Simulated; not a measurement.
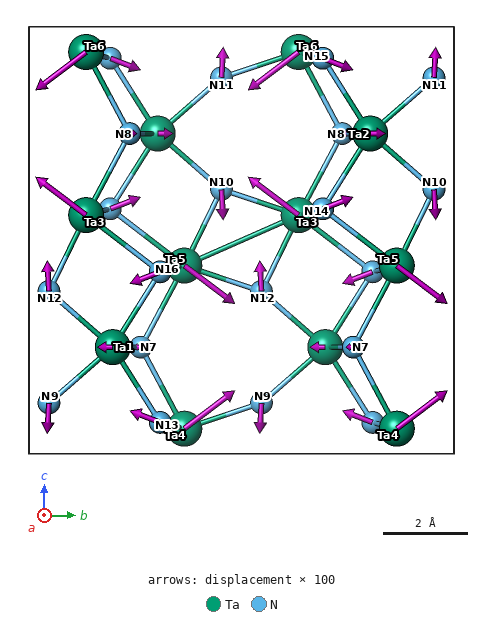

A relaxation of solid Ta₃N₅ (set up in Cmcm). The starting structure is drawn; purple arrows show the displacements (the part carried along by the change of the cell is left out), 100 times their true length.

The picture is a ball-and-stick view of the conventional cell (2 times the calculation's cell), seen along the a axis. Lengths and directions refer to the drawn axes.

The calculation used an electronic-structure code, DFT r2SCAN, scalar-relativistic, plane waves, PAW. (plane-wave cutoff 500 eV; k-point mesh 8 × 8 × 4; occupations gaussian; smearing width 0.02 eV; no spin polarisation; cell and atoms relaxed; force threshold 0.005 eV/Å; at most 80 steps)

### Describe the change and its energy.

The largest moves relative to the cell, 0.015 Å, are those of Ta3, Ta4, Ta5 and Ta6. Ta5 goes along [0 3 −2]. By element the largest moves are Ta 0.015 Å, N 0.008 Å. The volume changes by +0.5 %, with a 3.886 → 3.872 Å (−0.4 %), b 10.212 → 10.261 Å (+0.5 %), c 10.262 → 10.296 Å (+0.3 %). Near-neighbour distances that change, for instance: Ta3–Ta5 3.287 → 3.317 Å, Ta1–Ta3 3.235 → 3.257 Å, Ta3–N16 2.240 → 2.261 Å, Ta1–N12 2.035 → 2.046 Å. The space group stays Cmcm (No. 63). Over 5 accepted moves (7 points after the start) the energy falls by 16.7 meV per cell of the calculation. Largest force component: 0.25 eV/Å at the start, 0.0013 eV/Å at the end. The pressure goes from 0.98 to 0.00 GPa. The line search rejected the trial step at point 5 of the run, counted from 0. The SCF was repeated once at an unchanged geometry on a basis and grid sized afresh for the cell, which shifted the energy by 0.4 meV per cell of the calculation at most. Cost: 5.5 min on 4 threads of Intel(R) Xeon(R) Processor @ 2.70GHz, on a shared host, peak memory 1.9 GiB.
